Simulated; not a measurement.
Run report: Si$_{6}$N, geometry relaxation (part 3 of 3)

Si$_{6}$N (slab, 7 atoms in the cell); DFT PBEsol, scalar-relativistic, plane waves, PAW, spin-polarised; cutoff 420 eV, 9×9×1 k-mesh, Gaussian smearing of 0.05 eV, collinear spins. The structure derives from an entry of the Crystallography Open Database. The input holds or restrains some coordinates. It belongs to a series of runs on one base structure; here: N put at a bridge Si-Si site.

Geometry of the input (Å; fractional positions):
```
3.8417  0.0000  0.0000
-1.9209  3.3270  0.0000
0.0000  0.0000  26.0577
Si 0.3333  0.6667  0.3262
Si 0.0000  0.0000  0.3563
Si 0.0000  0.0000  0.4466
Si 0.6667  0.3333  0.4759
Si 0.6667  0.3333  0.5685
Si 0.3333  0.6667  0.5944
N  -0.0000  0.5000  0.6504
```

```
WARN: The output density's exchange-correlation potential varies sharply where the density is thin. Do not read a vacuum level from v_tot or v_xc, or from such a field of the output density. On a cell that repeats whose density bears no net charge and no dipole along the vacuum's axis use v_es (v_loc + v_h of the components); under efield.dipole_correction with no amplitude use v_es + v_field, which holds any external_charges[].barrier, or the levels of the report's work_function block, which leave it out; under a non-zero efield.amplitude the vacuum is tilted and has no level; on a cell that repeats and bears such a dipole with no correction it is tilted too, and efield.dipole_correction with no amplitude gives each side of its ramp a level where efield: is served; in a cell that repeats whose density bears a net charge (total_charge, or a fill off its count) it is curved and has none; of a slab under crystal.periodic whose density bears no net charge use v_es, which has a level on each side, short of where the two are joined; of another it falls or rises all the way out and has none; of a slab beside external_charges read slab_vacuum_level instead, which it has where they leave it neutral. The grid or the basis barely resolves most such structure, and the values can differ between equally converged runs; as a rule a tighter scf.convergence.dr2_threshold does not remove it. Where the density itself ripples (under the LDA too) a higher basis.ecutwfc lessens it. The files hold the spikes' plane waves up to the density's cutoff. Files: v_tot_of_output_density and the like, and their columns of v_z.tsv (output.write_potential); v_xc_of_output_density and the like, and their columns of v_comp_z.tsv (output.write_potential_components). Measured: with its Gaussian average of σ = 0.25 Å subtracted twice, the exchange-correlation potential is over 0.1 eV at 111 of the grid points where the equally averaged density (valence and model cores) is under 1e-3 e/Å³, and 0.293 eV at the most among them, at an averaged density of 9.8e-8 e/Å³. The input density's (outcome.potential() and, of a run that writes arrays, v_tot and v_xc) is over 0.1 eV, so measured, at 54 points of its own thin density, 0.183 eV at the most. See output.write_potential in the manual, Limitations
SCF converged after 4 iterations
Stability not checked: this state was not tested for a lower state beside it, because the mixer in use, unlike msr1, does not test its closes by its own steps (another_mixer; see scf.mixing.algorithm and scf.lower_state_search)
Magnetization: -0.9880 μB (14.0060 up, 14.9940 down)
Absolute magnetization: 1.0096 μB (∫|ρ↑−ρ↓|, with the PAW one-centre terms)
Spin contamination: 0.0091 ħ² per cell (⟨S²⟩ above its minimum at these occupations)
Per-site moments (μB) at R_I (Å): [(-0.2177877857204955, 0.9704316147473909), (-0.03148895620329876, 0.9704316147473909), (-0.054012661575486696, 0.9699014732624373), (-0.022113124627534522, 0.9699014732624373), (-0.00738186510631214, 0.7273233002595918), (-0.003238134994050418, 0.6866724949523826), (-0.02920841160586334, 0.6866724949523826)]
Free energy (F): -4104.471124 eV
Harris-Foulkes:  -4104.471124 eV  (|F-HF|=5.35e-9)
Internal energy: -4104.470393 eV  (E = F + TS)
E sigma→0 (E₀):  -4104.470758 eV
Entropy (-TS):   -0.000731 eV (-0.104 meV/atom)
Fermi energy:    -0.855188 eV
Dipole field:    D = -0.044485 V/Å  (p = -0.081878 e·Å, saw-weighted, corrected)
Work function:   Φ+ = 5.8430 eV   Φ− = 4.6838 eV
Levels:          The Fermi level and band energies are counted from a zero that moves with the ramp; work functions are not
--- Per-component energies (eV) ---
  E_band       = -188.509303
  E_kinetic    = 371.896915
  E_local      = -10498.152448  (includes V_loc(G=0)·N_el)
  E_nonlocal   = 203.255157
  E_hartree    = 5061.534912
  E_xc         = -386.724509
  E_vxc        = -355.544269  (∫ρ·V_xc dr)
  E_paw        = -3115.236405  (= ΣΔE_a)
  E_vpaw       = -33.029922  (= ΣTr[D̂ρ^β])
  E_aug_tail   = 0.000126  (compensation charges beyond the density's cutoff)
  E_efield     = 0.001821  (sawtooth field / dipole correction)
  E_vefield    = -0.005306  (∫n·V_field dr)
  E_ewald      = 4258.736575
  E_core_change = 0.217463  (= ΣΔE_core)
  E_smearing   = -0.000731  (= −TS)
  E_closure    = -0.000000  (closes the sum)
  Σ components = -4104.471124   (vs F -4104.471124, Δ=0.00e0)
--- Forces (eV/Å), atoms counted from 1 ---
  atom   1  Si     0.00378403     0.00218471     0.45270138
  atom   2  Si    -0.01680760    -0.00970387    -0.55607336
  atom   3  Si     0.02388986     0.01379282     0.11271140
  atom   4  Si    -0.00380085    -0.00219442    -0.02469363
  atom   5  Si     0.01885473     0.01088578    -0.01167903
  atom   6  Si    -0.02820978    -0.01628692     0.01102914
  atom   7  N      0.00228661     0.00132017     0.01601114
  max |Σ_I F_I| component: 7.03e-6 eV/Å
--- Band table (eV; the first three rows and the last of 50) ---
  k-point 0 ↑: bands = ["-17.1209", "-12.5604", "-11.3599", "-9.6327", "-6.4065", "-5.7424", "-4.7829", "-3.6607", "-3.4564", "-2.1444", "-1.9275", "-1.8862", "-1.1882", "-1.1468", "-0.5508", "0.5331", "1.0367", "1.5374", "1.8673", "1.9538", "2.0915", "2.6061", "2.6175"]
  k-point 1 ↑: bands = ["-17.0660", "-12.4209", "-11.2238", "-9.5670", "-6.5716", "-5.9166", "-4.7996", "-3.8377", "-3.3339", "-2.9150", "-2.3508", "-2.1557", "-2.0301", "-1.3829", "-0.4549", "0.4915", "1.3426", "1.8987", "2.0212", "2.3050", "2.5338", "3.0349", "3.1191"]
  k-point 2 ↑: bands = ["-16.9209", "-12.0103", "-10.8280", "-9.3940", "-7.1916", "-6.0736", "-5.0267", "-4.5610", "-3.9479", "-3.8510", "-3.1841", "-2.6913", "-2.1218", "-1.8110", "-0.5701", "0.3027", "1.0803", "1.7230", "2.1487", "2.5357", "2.9116", "3.7090", "4.1320"]
  k-point 24 ↓: bands = ["-16.4672", "-10.9901", "-10.2869", "-9.4034", "-8.4112", "-7.7014", "-6.2657", "-5.7359", "-5.2326", "-4.1916", "-3.8290", "-3.5885", "-2.8158", "-1.6036", "-1.0622", "-0.1932", "0.8435", "1.3105", "1.6537", "2.1504", "2.7117", "3.1365", "3.5548"]
--- Relaxed structure (10 steps of the walk, 10 accepted, 0 SCFs on fresh bases) ---
  F+E_penalty+E_count = -4104.47112354 eV   max|allowed force component| = 2.821e-2 eV/Å
  atoms:
    - { symbol: Si, position: [0.3333333332999999, 0.6666666666499999, 0.3261993600999999] }
    - { symbol: Si, position: [0.0, 0.0, 0.3562936365999999] }
    - { symbol: Si, position: [0.0, 0.0, 0.44657646639999987] }
    - { symbol: Si, position: [0.6697410946710534, 0.3348705473355266, 0.4770727117471237] }
    - { symbol: Si, position: [0.45823960069347835, 0.2291198003467392, 0.5631844196710025] }
    - { symbol: Si, position: [0.17890517318843163, 0.5894525865942157, 0.592433075941766] }
    - { symbol: N, position: [-0.2681111366099184, 0.36594443169504076, 0.6211315760889506] }
--- Löwdin populations: 7 sites ---
  site symbol       q [e]    m [muB]
     0     Si      3.9505    -0.7110
     1     Si      3.9691    -0.0041
     2     Si      3.9370    -0.1116
     3     Si      4.0099    -0.0444
     4     Si      3.6427    -0.0351
     5     Si      3.3013    -0.0141
     6      N      5.7580    -0.0476
  spilling = 0.014876 (of n_electrons = 29.000000)
```

**File populations.tsv**
```
# site	symbol	l	j	q_up	q_dn
# orbitals = lowdin
# n_electrons = 29.000000
# spilling = 0.014876
0	Si	0_3S	-	0.623334	0.706556
0	Si	1_3P	-	0.996425	1.624174
1	Si	0_3S	-	0.595376	0.592827
1	Si	1_3P	-	1.387109	1.393776
2	Si	0_3S	-	0.596725	0.615897
2	Si	1_3P	-	1.315956	1.408430
3	Si	0_3S	-	0.597886	0.605919
3	Si	1_3P	-	1.384860	1.421269
4	Si	0_3S	-	0.560771	0.568297
4	Si	1_3P	-	1.243028	1.270645
5	Si	0_3S	-	0.571021	0.573527
5	Si	1_3P	-	1.072576	1.084195
6	N	0_2S	-	0.784430	0.786557
6	N	1_2P	-	2.070756	2.116260
```

**Trajectory as extended XYZ (Å, eV, eV/Å), 10 frames, from step=1 to step=10**
```
7
Lattice="3.8417 0.0000 0.0000 -1.9209 3.3270 0.0000 0.0000 0.0000 26.0577" Properties=species:S:1:pos:R:3:forces:R:3 step=1 energy=-4102.50787
Si    0.0000    2.2180    8.5000    0.0307   0.0177   0.4554
Si    0.0000    0.0000    9.2842   -0.0246  -0.0142  -0.6213
Si    0.0000    0.0000   11.6367   -0.0162  -0.0094   0.1554
Si    1.9209    1.1090   12.4013   -0.0074  -0.0043   0.1234
Si    1.9209    1.1090   14.8134   -0.0482  -0.0278   0.3147
Si    0.0000    2.2180   15.4874   -0.5627  -0.3249   1.9474
N    -0.9604    1.6635   16.9474    0.6286   0.3629  -2.3742
7
Lattice="3.8417 0.0000 0.0000 -1.9209 3.3270 0.0000 0.0000 0.0000 26.0577" Properties=species:S:1:pos:R:3:forces:R:3 step=2 energy=-4103.07276
Si    0.0000    2.2180    8.5000    0.0239   0.0138   0.4814
Si    0.0000    0.0000    9.2842    0.0275   0.0159  -0.5753
Si    0.0000    0.0000   11.6367   -0.0619  -0.0357   0.1714
Si    1.9218    1.1095   12.4083    0.2979   0.1720   0.1872
Si    1.9499    1.1258   14.8114   -0.2638  -0.1523   1.4276
Si    0.0482    2.2459   15.5233   -0.5613  -0.3240   2.4158
N    -1.0578    1.6073   16.7900    0.5376   0.3104  -4.1081
7
Lattice="3.8417 0.0000 0.0000 -1.9209 3.3270 0.0000 0.0000 0.0000 26.0577" Properties=species:S:1:pos:R:3:forces:R:3 step=3 energy=-4103.89938
Si    0.0000    2.2180    8.5000    0.0174   0.0101   0.4704
Si    0.0000    0.0000    9.2842    0.0325   0.0187  -0.5313
Si    0.0000    0.0000   11.6367    0.0696   0.0402   0.4338
Si    1.9335    1.1163   12.4538    0.2477   0.1430   0.2238
Si    1.9547    1.1286   14.8925   -0.3486  -0.2013   0.8912
Si    0.0995    2.2755   15.6125   -0.4798  -0.2770   1.3441
N    -1.1344    1.5631   16.6162    0.4612   0.2663  -2.8318
7
Lattice="3.8417 0.0000 0.0000 -1.9209 3.3270 0.0000 0.0000 0.0000 26.0577" Properties=species:S:1:pos:R:3:forces:R:3 step=4 energy=-4104.22924
Si    0.0000    2.2180    8.5000    0.0171   0.0099   0.4705
Si    0.0000    0.0000    9.2842    0.0358   0.0207  -0.5176
Si    0.0000    0.0000   11.6367    0.2471   0.1427   0.5752
Si    1.9505    1.1261   12.4825    0.0776   0.0448   0.1536
Si    1.9096    1.1025   14.9252   -0.8121  -0.4689  -0.8749
Si    0.0980    2.2746   15.6391    0.5552   0.3205  -0.1036
N    -1.1610    1.5477   16.4242   -0.1207  -0.0697   0.2966
7
Lattice="3.8417 0.0000 0.0000 -1.9209 3.3270 0.0000 0.0000 0.0000 26.0577" Properties=species:S:1:pos:R:3:forces:R:3 step=5 energy=-4104.35691
Si    0.0000    2.2180    8.5000    0.0158   0.0091   0.4625
Si    0.0000    0.0000    9.2842    0.0290   0.0167  -0.5417
Si    0.0000    0.0000   11.6367    0.2624   0.1515   0.2776
Si    1.9494    1.1255   12.4429    0.0111   0.0064  -0.0047
Si    1.7808    1.0281   14.7996   -0.3032  -0.1751  -0.2091
Si    0.0118    2.2248   15.5412    0.0087   0.0050   0.1450
N    -1.2695    1.4851   16.3084   -0.0237  -0.0137  -0.1297
7
Lattice="3.8417 0.0000 0.0000 -1.9209 3.3270 0.0000 0.0000 0.0000 26.0577" Properties=species:S:1:pos:R:3:forces:R:3 step=6 energy=-4104.42357
Si    0.0000    2.2180    8.5000    0.0079   0.0046   0.4547
Si    0.0000    0.0000    9.2842    0.0170   0.0098  -0.5529
Si    0.0000    0.0000   11.6367    0.1790   0.1033   0.1685
Si    1.9407    1.1205   12.4264    0.0108   0.0062   0.0010
Si    1.6203    0.9355   14.7456   -0.0974  -0.0562  -0.0870
Si   -0.1228    2.1471   15.5292   -0.0398  -0.0230   0.0170
N    -1.4223    1.3969   16.2512   -0.0776  -0.0448  -0.0011
7
Lattice="3.8417 0.0000 0.0000 -1.9209 3.3270 0.0000 0.0000 0.0000 26.0577" Properties=species:S:1:pos:R:3:forces:R:3 step=7 energy=-4104.45808
Si    0.0000    2.2180    8.5000    0.0043   0.0025   0.4528
Si    0.0000    0.0000    9.2842   -0.0015  -0.0009  -0.5541
Si    0.0000    0.0000   11.6367    0.0912   0.0526   0.1434
Si    1.9335    1.1163   12.4269   -0.0015  -0.0009   0.0173
Si    1.4600    0.8430   14.7129    0.0012   0.0007  -0.0349
Si   -0.2767    2.0583   15.5258   -0.0959  -0.0553  -0.0461
N    -1.5889    1.3007   16.2255    0.0021   0.0012   0.0217
7
Lattice="3.8417 0.0000 0.0000 -1.9209 3.3270 0.0000 0.0000 0.0000 26.0577" Properties=species:S:1:pos:R:3:forces:R:3 step=8 energy=-4104.46863
Si    0.0000    2.2180    8.5000    0.0031   0.0018   0.4526
Si    0.0000    0.0000    9.2842   -0.0166  -0.0096  -0.5574
Si    0.0000    0.0000   11.6367    0.0039   0.0022   0.1027
Si    1.9271    1.1126   12.4272    0.0128   0.0074   0.0296
Si    1.3371    0.7720   14.6807    0.0216   0.0125   0.0103
Si   -0.4113    1.9806   15.4904   -0.0374  -0.0216  -0.0880
N    -1.7189    1.2256   16.1973    0.0126   0.0073   0.0502
7
Lattice="3.8417 0.0000 0.0000 -1.9209 3.3270 0.0000 0.0000 0.0000 26.0577" Properties=species:S:1:pos:R:3:forces:R:3 step=9 energy=-4104.47112
Si    0.0000    2.2180    8.5000    0.0038   0.0022   0.4527
Si    0.0000    0.0000    9.2842   -0.0168  -0.0097  -0.5560
Si    0.0000    0.0000   11.6367    0.0239   0.0138   0.1127
Si    1.9297    1.1141   12.4314   -0.0038  -0.0022  -0.0247
Si    1.3203    0.7623   14.6753    0.0189   0.0109  -0.0117
Si   -0.4450    1.9611   15.4374   -0.0282  -0.0163   0.0110
N    -1.7329    1.2175   16.1853    0.0022   0.0013   0.0160
7
Lattice="3.8417 0.0000 0.0000 -1.9209 3.3270 0.0000 0.0000 0.0000 26.0577" Properties=species:S:1:pos:R:3:forces:R:3 step=10 energy=-4104.47112
Si    0.0000    2.2180    8.5000    0.0038   0.0022   0.4527
Si    0.0000    0.0000    9.2842   -0.0168  -0.0097  -0.5561
Si    0.0000    0.0000   11.6367    0.0239   0.0138   0.1127
Si    1.9297    1.1141   12.4314   -0.0038  -0.0022  -0.0247
Si    1.3203    0.7623   14.6753    0.0189   0.0109  -0.0117
Si   -0.4450    1.9611   15.4374   -0.0282  -0.0163   0.0110
N    -1.7329    1.2175   16.1853    0.0023   0.0013   0.0160
```

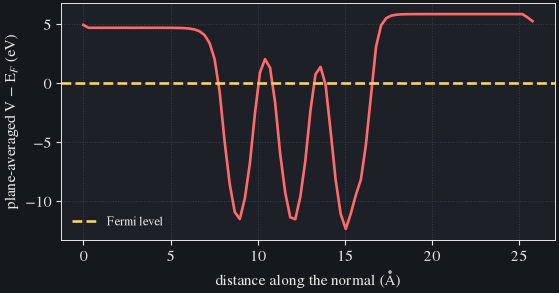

**Figure 1.** Plane average of the electrostatic potential energy of an electron across the cell, from the Fermi level. The vacuum level lies 5.84 eV above the Fermi level on the upper side and 4.68 eV on the lower.

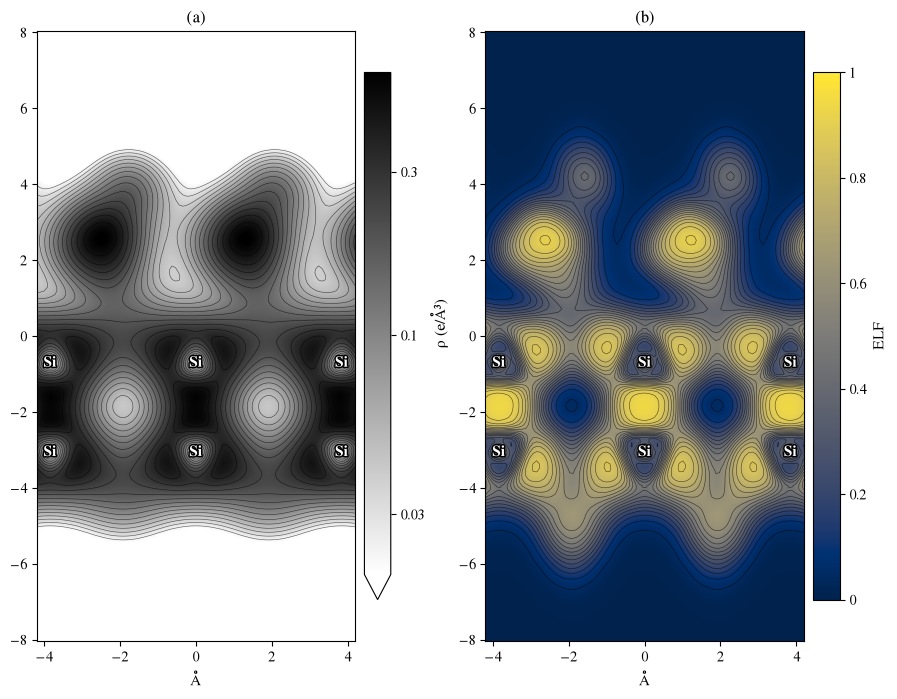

**Figure 2.** (a) valence pseudo-density; (b) ELF on the (11̄0) plane of the calculation cell, a cut from vacuum to vacuum. Atoms in the plane: Si. Si–Si (2.35 Å): ρ is about 0.55 e/Å³ halfway, a local maximum along the line; the ELF peaks at about 0.95 between the atoms (a shared electron pair). The density dies away to nearly zero in the vacuum. In a PAW calculation such maps are meaningful between the atoms, not at the nuclei.

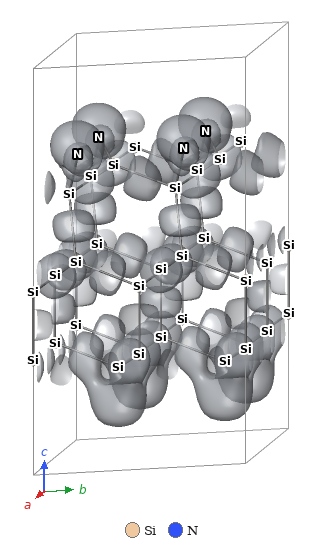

**Figure 3.** Isosurface of the electron localisation function at 0.75 (grey), seen slightly off an axis. Only the valence region is drawn (cores and ρ < 0.01 e/Å³ removed). Sticks mark near contacts. Values along some short contacts: Si–N (1.66 Å): the ELF peaks at about 0.85 between the atoms (a shared but strongly polarised pair).

**Summary**

```csv
quantity,value
outcome,converged under the restraints of the input
electrons treated,29
free energy,−4104.4711 eV
"vacuum level above the Fermi level, top face",5.84 eV
"vacuum level above the Fermi level, bottom face",4.68 eV
Fermi energy,−0.855 eV
gap on the k-point mesh,0.06 eV
net moment of the cell,−0.99 μB
integrated absolute moment,1.01 μB
final volume,333.06 Å³
vacuum level above the Fermi level (upper face),5.84 eV
"largest force (length of the vector) at the end, held atoms and coordinates included",0.556 eV/Å
wall time,12 min
peak memory,0.74 GiB
```

**Remarks**

Notes on the run: the exchange-correlation potential is rough where the density is thin.

Hardware used: one thread of Intel Xeon at 2.7 GHz. The host was shared, and the program was a development build.
